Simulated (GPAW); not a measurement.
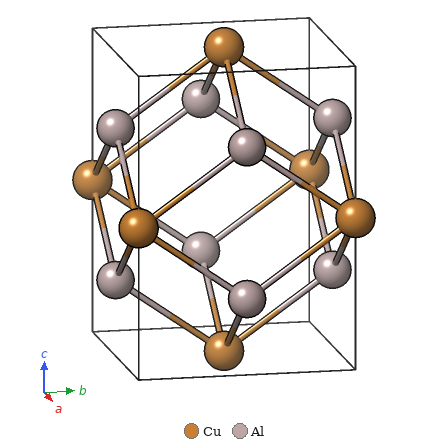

System: Al₂Cu, space group I4/mmm (No. 139). The picture shows the conventional cell.

Input file:
```
from ase import Atoms
from ase.eos import EquationOfState
from ase.io import Trajectory
from ase.units import GPa
from gpaw import GPAW, PW

atoms = Atoms(['Cu', 'Al', 'Al'],
              cell=[[-2.0303375, 2.0303375, 2.851094],
                    [2.0303375, -2.0303375, 2.851094],
                    [2.0303375, 2.0303375, -2.851094]],
              scaled_positions=[[0.5, 0.5, 0.0],
                                [0.25, 0.75, 0.5],
                                [0.75, 0.25, 0.5]],
              pbc=True)

traj = Trajectory('eos.traj', 'w')
volumes, energies = [], []
for x in [0.94, 0.96, 0.98, 1.0, 1.02, 1.04, 1.06]:
    a = atoms.copy()
    a.set_cell(atoms.cell * x**(1 / 3), scale_atoms=True)
    calc = GPAW(mode=PW(600),
                xc='MGGA_X_R2SCAN+MGGA_C_R2SCAN',
                kpts={'size': (8, 8, 8), 'gamma': True},
                occupations={'name': 'fermi-dirac', 'width': 0.05},
                nbands=20,
                convergence={'density': 1e-05, 'energy': 1e-05},
                maxiter=150,
                txt=f'eos-{x:.2f}.txt')
    a.calc = calc
    energies.append(a.get_potential_energy(force_consistent=True))
    volumes.append(a.get_volume())
    p = -a.get_stress()[:3].mean() / GPa
    calc.write(f'eos-{x:.2f}.gpw')
    traj.write(a)
    print(f'{x:.2f} {volumes[-1]:10.4f} A^3 {energies[-1]:14.6f} eV {p:9.3f} GPa', flush=True)

v0, e0, B = EquationOfState(volumes, energies, eos='birchmurnaghan').fit()
print(f'V0 = {v0:.4f} A^3, E0 = {e0:.6f} eV, B0 = {B / GPa:.2f} GPa')
```

Command:
```bash
OMP_NUM_THREADS=1 python run.py
```

Computed with GPAW 26.7.0: PAW DFT in plane waves, on a grid or in atomic orbitals, no spin polarisation; energies at scaled volumes of the given cell, shape and fractions fixed, counted from the fit's minimum, third-order Birch-Murnaghan fit. Level: r2SCAN.

- k mesh: 8×8×8
- occupations: Fermi–Dirac
- smearing width: 0.05 eV
- potentials: GPAW PAW data sets (gpaw data 1.2.1)
- wave cutoff: 600 eV
- program settings: basis pw

Predict the energy and pressure against volume. The volume takes the values 14.73, 15.04, 15.36, 15.67, 15.98, 16.30, 16.61 Å³/atom.

A third-order Birch–Murnaghan fit gives V0 = 15.79 Å³/atom, B0 = 106 GPa and B′ = 4.3. The energy is 26.89 meV/atom at volume 14.73 Å³/atom and 12.85 meV/atom at 16.61 Å³/atom; the lowest computed point is at volume 15.67 Å³/atom (0.32 meV/atom), in a single well. The pressure falls from 8.55 GPa at volume 14.73 Å³/atom to −4.87 GPa at 16.61 Å³/atom, and changes sign near 15.79 Å³/atom.

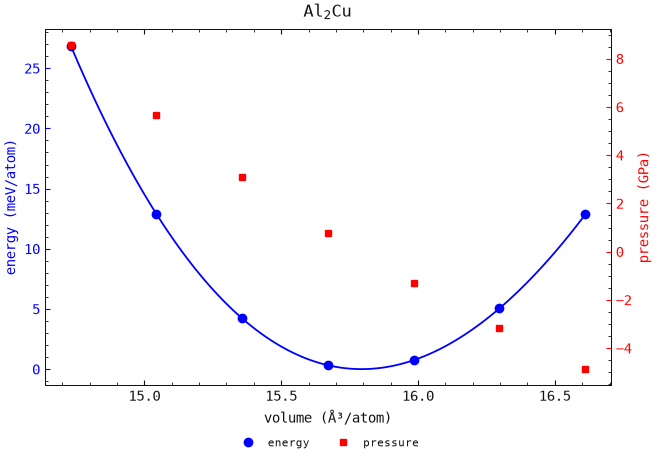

Keep in mind: the atomic fractions, and in a volume scan the shape, are frozen while scaling, which makes layered, chain and framework solids too stiff.

Timing: the r2SCAN equation of state behind this (3 atoms in its input) took 13 min (wall time) on one thread of Arm Neoverse V2. The host was shared, so the time is rough.
